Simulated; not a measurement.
Geometry relaxation of TiAl

- system: TiAl (Pm-3m, 2 atoms in the cell)
- method: DFT r2SCAN, scalar-relativistic, plane waves, PAW, no spin polarisation

The structure derives from a Materials Project entry. Figures and captions count atoms from 1; the log counts them from 0 in places.

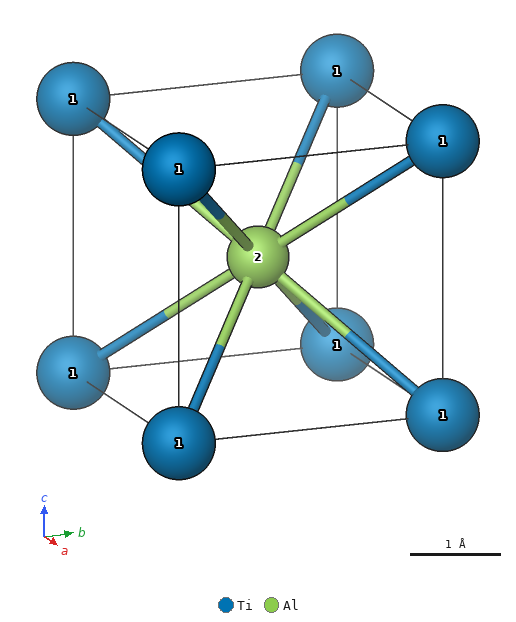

Fig. 1: The starting structure (ball-and-stick view of the cell of the calculation, seen slightly off an axis; atoms are numbered from 1 in the order of the input). Near neighbours in the crystal (not all of them lie inside the picture): Ti has 8 Al at 2.75 Å; Al has 8 Ti at 2.75 Å.

### Summary

| quantity | value |
| --- | --- |
| outcome | converged |
| space group (tolerance 0.01 Å) | Pm-3m (221) |
| electrons treated | 15 |
| free energy | −3045.4114 eV |
| Fermi energy | 11.617 eV |
| gap on the k-point mesh | none (metallic) |
| pressure | −0.01 GPa |
| final volume | 31.90 Å³ |
| largest force (length of the vector) at the end | under 0.001 eV/Å |
| final cell | a = 3.171 Å, b = 3.171 Å, c = 3.171 Å, α = 90.00°, β = 90.00°, γ = 90.00° |
| hardware | 2 threads of Intel Xeon @ 2.50GHz (Skylake/Cascade Lake), 189 GiB of memory available, shared host |
| wall time | 37 s (CPU time 47 s) |
| peak memory | 0.46 GiB |

### Input
```yaml
crystal:
  lattice:
    - [3.179064, 0.0, 0.0]
    - [0.0, 3.179064, 0.0]
    - [0.0, 0.0, 3.179064]
  atoms:
    - { symbol: Ti, position: [0.0, 0.0, 0.0] }
    - { symbol: Al, position: [0.5, 0.5, 0.5] }
basis:
  ecutwfc: 500
kpoints:
  mp_grid: { grid: [14, 14, 14] }
hamiltonian:
  xc: r2scan
scf:
  occupations: { method: gaussian, width: 0.1 }
output:
  forces: true
  stress: true
  eigenvalues: true
  write_density: true
  write_potential: true
  elf: true
  volumetric_format: npy
relax:
  adjacent_minimum: "off"
  f_tol: 0.005
  max_steps: 80
  cell: { stress_tol: 0.05 }
```

Run as:
```bash
dft run input.yaml --threads 2 --pin off --max-ram 5120MiB --backend cpu --events-out ev --progress --plain --runs-dir out
```

### What the program printed
```
Engine: dft, x86_64-unknown-linux-gnu
Pseudopotentials: kind: paw
Pseudopotential: Ti, paw, valence charge 12, recommended cutoff 500 eV (meta_gga), Ti.paw
Pseudopotential: Al, paw, valence charge 3, recommended cutoff 500 eV (meta_gga), Al.paw
Functional definition: r2SCAN
  parameter k0 = 0.174
  parameter k1 = 0.065
  parameter a1 = 4.9479
  exchange = r2scan_x(k0 = k0, k1 = k1, a1 = a1)
  correlation = r2scan_c
Crystal: 2 atoms, lattice volume = 32.129 Å³
Basis set: ecut = 500 eV, 799 PW (Γ), exchange–correlation on 96×96×96 points (64 copies of the dense FFT grid, shifted against one another)
Bands: 12, of which v1, the nominal top of the filled ones, is band 8 counted from 1 (7 counted from 0)
Symmetry: 48 space group operations
Space group: Pm-3m (ITA 221), of the structure as read, at distance tolerance 3.2e-5 Å
k-points: 120 of 2744
Non-local potential: Ti, projectors of the file, l = 0: 3, l = 1: 2, l = 2: 3, l = 3: 1
Non-local potential: Al, projectors of the file, l = 0: 2, l = 1: 2, l = 2: 1
PAW form: soft (Blöchl's): semilocal exchange-correlation on the pseudo side does not see the compensation charge
PAW frozen core: Ti, regenerated for the run's functional (the file was generated under x = pbe(κ = 0.804, μ = 0.2195149727645171), c = pbe(β = 0.06672455060314922))
PAW frozen core: Al, regenerated for the run's functional (the file was generated under x = pbe(κ = 0.804, μ = 0.2195149727645171), c = pbe(β = 0.06672455060314922))
PAW one-centre angular grid: Ti, 590 points (default); XC on 160 Gauss nodes
PAW one-centre angular grid: Al, 302 points (default); XC on 160 Gauss nodes
Initial density: superposition of atomic densities (neutral atoms: chi_scale 0, normalization atom), corrected by the library's trained network
Initial wavefunctions: pseudopotential atomic-orbital guess
Functional: x = r2scan, c = r2scan; τ floored in thin density (d = 2e-4 eV/Å³)
SCF iter   1: F=—  HF=-3045.375297 eV  |F-HF|=—  |Δ(HF+E_count)|=         —  Δρ=9.12e-3  dr2=1.52e-2  dr2_τ=1.76e-2  ethr=1.77e-3  ⟨swp⟩=5.0  Hψ=7339  notcnv=0
preconditioner: auto → none  [metal: Δε(μ)=0.016 eV  Ē_g=5.765 eV  σ=0.100 eV  W_gap=0.09  n_scr=6 (ndim 8)  ℏωp=17.3 eV  f_vac=0.000  D(μ)=2.18/eV (n_scr^D=26)  sad-step TF]
SCF iter   2: F=—  HF=-3045.410591 eV  |F-HF|=—  |Δ(HF+E_count)|=   3.53e-2  Δρ=5.23e-3  dr2=5.65e-3  dr2_τ=3.04e-4  ethr=1.01e-4  ⟨swp⟩=2.0  Hψ=3689  notcnv=0  defer=27
SCF iter   3: F=—  HF=-3045.410932 eV  |F-HF|=—  |Δ(HF+E_count)|=   3.41e-4  Δρ=2.59e-3  dr2=1.94e-3  dr2_τ=7.10e-5  ethr=3.77e-5  ⟨swp⟩=2.0  Hψ=1809  notcnv=0  defer=27
SCF iter   4: F=—  HF=-3045.410797 eV  |F-HF|=—  |Δ(HF+E_count)|=   1.35e-4  Δρ=5.59e-4  dr2=8.07e-5  dr2_τ=1.14e-5  ethr=1.29e-5  ⟨swp⟩=2.9  Hψ=2285  notcnv=0  defer=27
SCF iter   5: F=—  HF=-3045.410795 eV  |F-HF|=—  |Δ(HF+E_count)|=   1.77e-6  Δρ=1.70e-4  dr2=4.19e-6  dr2_τ=1.93e-7  ethr=5.38e-7  ⟨swp⟩=2.6  Hψ=2038  notcnv=0  defer=27
SCF iter   6: F=-3045.410798 eV  HF=-3045.410798 eV  |F-HF|=1.40e-9  |Δ(HF+E_count)|=   2.29e-6  Δρ=9.17e-6  dr2=1.69e-8  dr2_τ=1.28e-9  ethr=6.67e-10  ⟨swp⟩=6.1  Hψ=7910  notcnv=0
SCF 1 converged in 6 iterations: F = -3045.410798 eV  dr2 = 1.69e-8
  greatest PAW one-centre occupation: 1.001 electrons in one spin orbital (limit 2), on the Ti atom at site 0 (counted from 0), in its partial waves of l = 1
relax step   1: F+E_penalty+E_count = -3045.41079758 eV  Δ(F+E_penalty+E_count) = +0.000e0 eV  max|allowed force component| = 4.026e-31 eV/Å  Δτ_max = 0.0000 Å  P = -0.870 GPa  Ω = 32.129 Å³  (6 SCF iters, dr2 threshold 1.00e-7 eV, accepted)
Crystal: 2 atoms, lattice volume = 31.761 Å³
Initial density: handed on by an earlier stage of this run
Initial wavefunctions: those handed on with the density
iter 1 solved again at ethr=3.14e-7 eV; its pass at ethr=3.10e-3 eV (dr2=4.71e-5 eV) is discarded
SCF iter   1: F=—  HF=-3045.409441 eV  |F-HF|=—  |Δ(HF+E_count)|=         —  Δρ=4.69e-4  dr2=5.92e-5  dr2_τ=1.00e-3  ethr=3.14e-7  ⟨swp⟩=2.0  Hψ=9225  notcnv=0
preconditioner: auto → none  [metal: Δε(μ)=0.011 eV  Ē_g=5.791 eV  σ=0.100 eV  W_gap=0.06  n_scr=6 (ndim 8)  ℏωp=17.4 eV  f_vac=0.000  D(μ)=2.02/eV (n_scr^D=18)]
SCF iter   2: F=—  HF=-3045.411343 eV  |F-HF|=—  |Δ(HF+E_count)|=   1.90e-3  Δρ=2.91e-4  dr2=1.90e-5  dr2_τ=1.73e-6  ethr=3.14e-7  ⟨swp⟩=2.0  Hψ=2361  notcnv=0
SCF iter   3: F=—  HF=-3045.411344 eV  |F-HF|=—  |Δ(HF+E_count)|=   1.15e-6  Δρ=1.51e-4  dr2=8.68e-6  dr2_τ=5.50e-7  ethr=1.27e-7  ⟨swp⟩=2.7  Hψ=2293  notcnv=0
SCF iter   4: F=—  HF=-3045.411343 eV  |F-HF|=—  |Δ(HF+E_count)|=   3.74e-7  Δρ=5.81e-5  dr2=1.37e-6  dr2_τ=1.48e-7  ethr=5.79e-8  ⟨swp⟩=2.5  Hψ=2028  notcnv=0
SCF iter   5: F=-3045.411343 eV  HF=-3045.411343 eV  |F-HF|=3.20e-8  |Δ(HF+E_count)|=   1.80e-7  Δρ=1.58e-5  dr2=7.29e-8  dr2_τ=2.47e-9  ethr=1.33e-9  ⟨swp⟩=5.6  Hψ=6979  notcnv=0
SCF 2 converged in 5 iterations: F = -3045.411343 eV  dr2 = 7.29e-8
relax step   2: F+E_penalty+E_count = -3045.41134323 eV  Δ(F+E_penalty+E_count) = -5.457e-4 eV  max|allowed force component| = 1.027e-31 eV/Å  Δτ_max = 0.0000 Å  P = +0.507 GPa  Ω = 31.761 Å³  energy of the carried Pulay correction = +1.129e-4 eV  (5 SCF iters, dr2 threshold 2.00e-7 eV, accepted)
Crystal: 2 atoms, lattice volume = 31.896 Å³
iter 1 solved again at ethr=4.37e-8 eV; its pass at ethr=3.10e-3 eV (dr2=6.55e-6 eV) is discarded
SCF iter   1: F=—  HF=-3045.411261 eV  |F-HF|=—  |Δ(HF+E_count)|=         —  Δρ=1.78e-4  dr2=8.91e-6  dr2_τ=1.36e-4  ethr=4.37e-8  ⟨swp⟩=2.0  Hψ=9163  notcnv=0
preconditioner: auto → none  [metal: Δε(μ)=0.011 eV  Ē_g=5.766 eV  σ=0.100 eV  W_gap=0.06  n_scr=6 (ndim 8)  ℏωp=17.4 eV  f_vac=0.000  D(μ)=2.03/eV (n_scr^D=18)]
SCF iter   2: F=—  HF=-3045.411511 eV  |F-HF|=—  |Δ(HF+E_count)|=   2.50e-4  Δρ=1.11e-4  dr2=2.91e-6  dr2_τ=2.61e-7  ethr=4.37e-8  ⟨swp⟩=2.0  Hψ=2362  notcnv=0
SCF iter   3: F=—  HF=-3045.411511 eV  |F-HF|=—  |Δ(HF+E_count)|=   1.17e-7  Δρ=5.47e-5  dr2=1.16e-6  dr2_τ=7.04e-8  ethr=1.94e-8  ⟨swp⟩=3.0  Hψ=2407  notcnv=0
SCF iter   4: F=-3045.411511 eV  HF=-3045.411511 eV  |F-HF|=1.22e-7  |Δ(HF+E_count)|=   5.74e-8  Δρ=2.04e-5  dr2=1.73e-7  dr2_τ=2.00e-8  ethr=1.33e-9  ⟨swp⟩=5.1  Hψ=7156  notcnv=0
SCF 3 converged in 4 iterations: F = -3045.411511 eV  dr2 = 1.73e-7
relax step   3: F+E_penalty+E_count = -3045.41151092 eV  Δ(F+E_penalty+E_count) = -1.677e-4 eV  max|allowed force component| = 1.972e-31 eV/Å  Δτ_max = 0.0000 Å  P = -0.006 GPa  Ω = 31.896 Å³  energy of the carried Pulay correction = +7.151e-5 eV  (4 SCF iters, dr2 threshold 2.00e-7 eV, accepted)
Initial wavefunctions: pseudopotential atomic-orbital guess (no wavefunctions were taken with the density)
iter 1 solved again at ethr=7.70e-10 eV; its pass at ethr=3.10e-3 eV (dr2=1.16e-7 eV) is discarded
SCF iter   1: F=—  HF=-3045.411438 eV  |F-HF|=—  |Δ(HF+E_count)|=         —  Δρ=2.51e-5  dr2=1.85e-7  dr2_τ=1.28e-7  ethr=7.70e-10  ⟨swp⟩=3.0  Hψ=11917  notcnv=0
preconditioner: auto → none  [metal: Δε(μ)=0.010 eV  Ē_g=5.768 eV  σ=0.100 eV  W_gap=0.06  n_scr=6 (ndim 8)  ℏωp=17.4 eV  f_vac=0.000  D(μ)=2.03/eV (n_scr^D=18)]
SCF iter   2: F=—  HF=-3045.411438 eV  |F-HF|=—  |Δ(HF+E_count)|=   1.58e-8  Δρ=1.65e-5  dr2=8.26e-8  dr2_τ=6.73e-9  ethr=7.70e-10  ⟨swp⟩=2.2  Hψ=2244  notcnv=0
SCF iter   3: F=—  HF=-3045.411438 eV  |F-HF|=—  |Δ(HF+E_count)|=   2.03e-8  Δρ=7.27e-6  dr2=4.62e-9  dr2_τ=2.33e-9  ethr=5.50e-10  ⟨swp⟩=2.8  Hψ=2186  notcnv=0
SCF iter   4: F=—  HF=-3045.411438 eV  |F-HF|=—  |Δ(HF+E_count)|=   4.16e-9  Δρ=9.59e-7  dr2=6.24e-11  dr2_τ=3.99e-11  ethr=3.08e-11  ⟨swp⟩=2.4  Hψ=2192  notcnv=0
SCF iter   5: F=-3045.411438 eV  HF=-3045.411438 eV  |F-HF|=1.36e-12  |Δ(HF+E_count)|=  1.11e-10  Δρ=1.42e-7  dr2=1.94e-12  dr2_τ=3.71e-13  ethr=1.00e-12  ⟨swp⟩=4.9  Hψ=4844  notcnv=0
SCF 4 converged in 5 iterations: F = -3045.411438 eV  dr2 = 1.94e-12
relax step   4: F+E_penalty+E_count = -3045.41143754 eV  Δ(F+E_penalty+E_count) = +7.337e-5 eV  max|allowed force component| = 1.849e-31 eV/Å  Δτ_max = 0.0000 Å  P = -0.007 GPa  Ω = 31.896 Å³  stress off target by 7.19e-3 GPa  SCF on the basis re-selected at this cell (its energy is not comparable with the rows above)  (5 SCF iters)
```

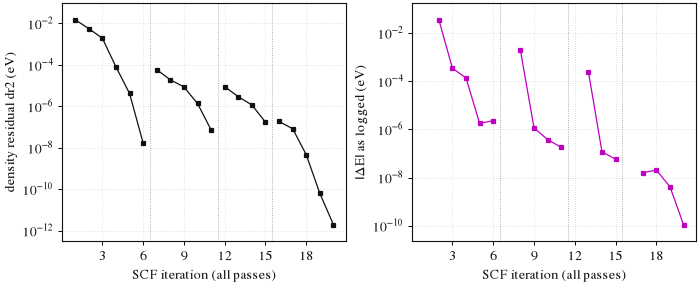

Fig. 2: Convergence of the self-consistent field: density residual dr2 and size of the energy change against the SCF iteration. The dotted lines part the SCF passes of the relaxation: geometry steps, rejected trials and re-solves on a re-selected basis. The passes take 6, 5, 4 and 5 iterations.

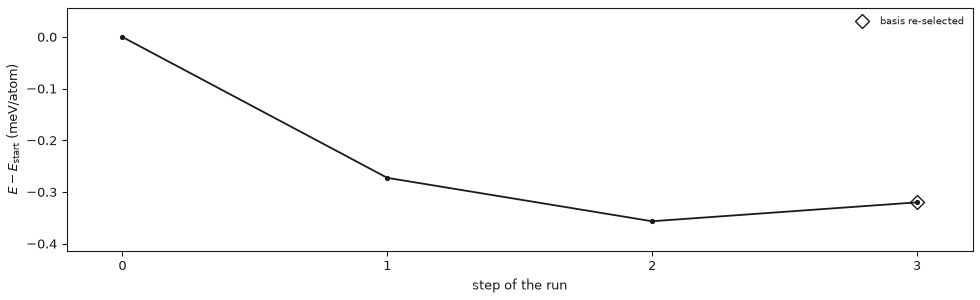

Fig. 3: Progress of the relaxation, step by step (the first geometry is step 0 here and step 1 in the log). No atom moves by more than 0.005 Å relative to the cell. Over 2 geometry steps the energy falls by 0.4 meV per atom. All forces vanish by symmetry, so only the cell relaxes. The pressure goes from −0.87 to −0.01 GPa. A last SCF at the same geometry on a re-selected plane-wave basis shifts the energy by +0.0 meV per atom.

```
basis re-selected at this cell: Δ(F+E_penalty+E_count) = +7.337e-5 eV, ΔP = -0.001 GPa vs the last step (what re-selecting the basis moved, of the pressure what is left beyond the Pulay correction that the steps carried, after the strain that the cell walked since its last selection, with what the two solves' SCF thresholds leave and, on support functions, any second-order correction that the steps lacked; it is no measure of the basis error at this ecutwfc). This SCF's stress stands 7.19e-3 GPa from its target on what of the cell is left free (relax.cell.stress_tol is 5.00e-2 GPa) and its largest allowed force component is 1.85e-31 eV/Å (relax.f_tol is 5.00e-3 eV/Å): within both
SCF converged after 5 iterations
Free energy (F): -3045.411438 eV
Harris-Foulkes:  -3045.411438 eV  (|F-HF|=1.36e-12)
Internal energy: -3045.401296 eV  (E = F + TS)
E sigma→0 (E₀):  -3045.406367 eV
Entropy (-TS):   -0.010141 eV (-5.071 meV/atom)
Fermi energy:    11.617263 eV
--- Per-component energies (eV) ---
  E_band       = -174.871412
  E_kinetic    = 297.160511
  E_local      = -1014.388631  (includes V_loc(G=0)·N_el)
  E_nonlocal   = 18.019123
  E_hartree    = 431.636005
  E_xc         = -130.320979
  E_vxc        = -164.777905  (∫ρ·V_xc dr)
  E_paw        = -1530.569011  (= ΣΔE_a)
  E_vpaw       = -184.474036  (= ΣTr[D̂ρ^β])
  E_aug_tail   = 0.000092  (compensation charges beyond the density's cutoff)
  E_vtau       = 10.317407  (kinetic-family band-sum trace: ∫τ·v_τ [+ j·A + Jᵃ·Aᵃ] dr)
  E_ewald      = -1116.624840
  E_core_change = -0.313565  (= ΣΔE_core)
  E_smearing   = -0.010141  (= −TS)
  E_closure    = 0.000000  (closes the sum)
  Σ components = -3045.411438   (vs F -3045.411438, Δ=0.00e0)
--- Forces (eV/Å), atoms counted from 1 ---
  atom   1  Ti    -0.00000000    -0.00000000    -0.00000000
  atom   2  Al    -0.00000000     0.00000000    -0.00000000
  max |Σ_I F_I| component: 3.04e-31 eV/Å
--- Stress (GPa, compression-positive) ---
       -0.007186      -0.000000      -0.000000
       -0.000000      -0.007186       0.000000
       -0.000000       0.000000      -0.007186
  P = ⅓ Tr σ = -0.0072 GPa (-0.072 kbar)
--- Band table (eV; the first three rows and the last of 120) ---
  k-point 0: bands = ["-47.6828", "-22.8241", "-22.8241", "-22.8241", "1.6867", "9.9626", "9.9626", "13.6624", "13.6624", "13.6624", "16.2633", "16.2633"]
  k-point 1: bands = ["-47.6820", "-22.8335", "-22.8233", "-22.8233", "1.7733", "9.9162", "10.0025", "13.5042", "13.5042", "13.6727", "15.8942", "16.4838"]
  k-point 2: bands = ["-47.6797", "-22.8600", "-22.8210", "-22.8210", "2.0305", "9.7284", "10.1177", "13.1461", "13.1461", "13.7018", "15.1865", "17.0314"]
  k-point 119: bands = ["-47.6349", "-22.9627", "-22.9627", "-22.9627", "8.3110", "8.3110", "8.3110", "12.5760", "14.5029", "14.5029", "14.5029", "14.5130"]
--- Relaxed structure (3 steps of the walk, 3 accepted, 1 SCFs on fresh bases) ---
  F+E_penalty+E_count = -3045.41143754 eV   max|allowed force component| = 1.849e-31 eV/Å   (the final SCF, on the basis selected at the relaxed cell)
  cell:  # Å, volume = 31.8956 Å³
    - [3.1713456453008213, -1.2839532962581572e-34, 2.407412430484045e-34]
    - [-2.5679065925163143e-34, 3.1713456453008213, -1.6049416203226965e-35]
    - [2.407412430484045e-34, -1.6049416203226965e-35, 3.1713456453008213]
  atoms:
    - { symbol: Ti, position: [7.698920094065764e-35, 4.7329426807780965e-36, -5.380732864953349e-50] }
    - { symbol: Al, position: [0.5, 0.5, 0.5] }
```

### Trajectory as extended XYZ (Å, eV, eV/Å), 4 frames, from step=1 to step=4
```
2
Lattice="3.1791 0.0000 0.0000 0.0000 3.1791 0.0000 0.0000 0.0000 3.1791" Properties=species:S:1:pos:R:3:forces:R:3 step=1 energy=-3045.41080 pressure_GPa=-0.87
Ti    0.0000    0.0000    0.0000    0.0000   0.0000   0.0000
Al    1.5895    1.5895    1.5895    0.0000   0.0000   0.0000
2
Lattice="3.1669 0.0000 0.0000 0.0000 3.1669 0.0000 0.0000 0.0000 3.1669" Properties=species:S:1:pos:R:3:forces:R:3 step=2 energy=-3045.41134 pressure_GPa=0.51
Ti    0.0000    0.0000    0.0000    0.0000   0.0000   0.0000
Al    1.5834    1.5834    1.5834    0.0000   0.0000   0.0000
2
Lattice="3.1713 0.0000 0.0000 0.0000 3.1713 0.0000 0.0000 0.0000 3.1713" Properties=species:S:1:pos:R:3:forces:R:3 step=3 energy=-3045.41151 pressure_GPa=-0.01
Ti    0.0000    0.0000    0.0000    0.0000   0.0000   0.0000
Al    1.5857    1.5857    1.5857    0.0000   0.0000   0.0000
2
Lattice="3.1713 0.0000 0.0000 0.0000 3.1713 0.0000 0.0000 0.0000 3.1713" Properties=species:S:1:pos:R:3:forces:R:3 step=4 energy=-3045.41144 pressure_GPa=-0.01
Ti    0.0000    0.0000    0.0000    0.0000   0.0000   0.0000
Al    1.5857    1.5857    1.5857    0.0000   0.0000   0.0000
```

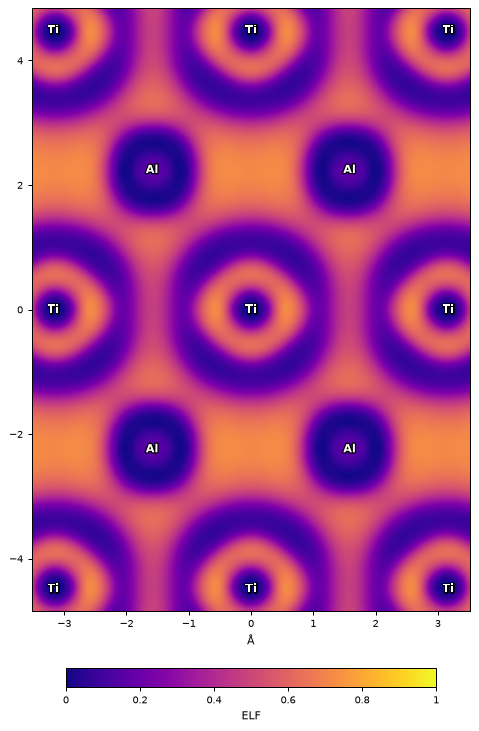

Fig. 4: ELF on the (011̄) plane of the conventional cell. Ti–Al (2.75 Å): the ELF is about 0.25 at the midpoint (no shared electron pair). The strong features right at Ti lie inside the PAW spheres (semicore, d or f shells) and say nothing about bonding. Core electrons are frozen (PAW), so the fields are smoothed inside the atomic spheres.

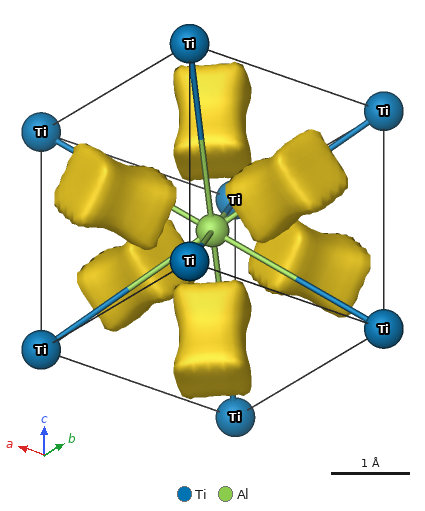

Fig. 5: Isosurface of the ELF at 0.65 (yellow), seen at an oblique angle. Only the valence region is drawn (cores and ρ < 0.01 e/Å³ removed). Sticks mark near contacts. The outline is the cell set on symmetry axes. Values along the shortest contacts: Ti–Al (2.75 Å): the ELF is about 0.25 at the midpoint (no localised pair between them).
